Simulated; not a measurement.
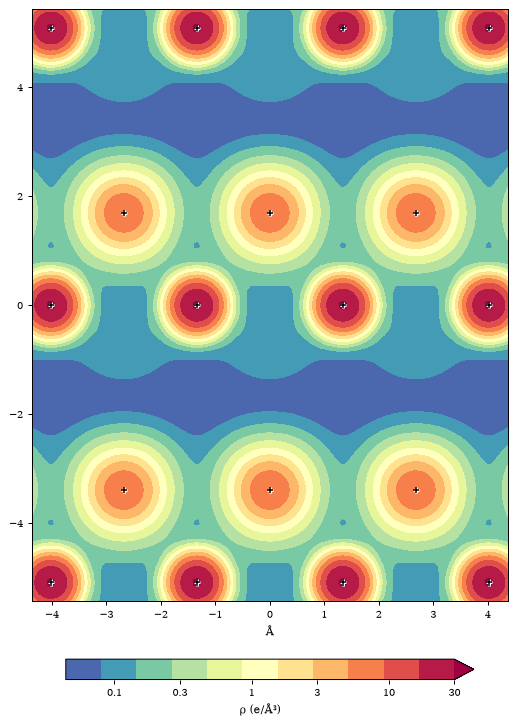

The valence charge density (pseudo) on a plane through atoms (crosses mark nuclei in the plane).

Computed with an electronic-structure code, DFT PBE, scalar-relativistic, plane waves, PAW.

Candidates:
A. MgO, a = 2.94 Å, b = 2.94 Å, c = 2.68 Å, α = 90.00°, β = 90.00°, γ = 120.00°. Space group P-6m2; a cell that goes back to a database of computed crystals (as listed there, or changed since), not necessarily the ambient phase.
B. Cu, a = 3.63 Å, b = 3.63 Å, c = 3.63 Å, α = 90.00°, β = 90.00°, γ = 90.00°. Space group Fm-3m; computed without spin polarisation.
C. Sn2O, a = 5.21 Å, b = 5.21 Å, c = 5.21 Å, α = 90.00°, β = 90.00°, γ = 90.00°. Space group Pn-3m.

### Which system is this?

Candidate A: MgO on the (110) plane of the conventional cell, which holds Mg and O. Mg–O (2.16 Å): ρ at the midpoint is about 0.31 e/Å³.

Time and hardware: 3 timed runs behind this needed 7.5 to 12 s of wall time each, on 1 to 2 threads of various Arm Neoverse and Intel Xeon processors. The hosts were shared, so the times are rough. The program was a development build.
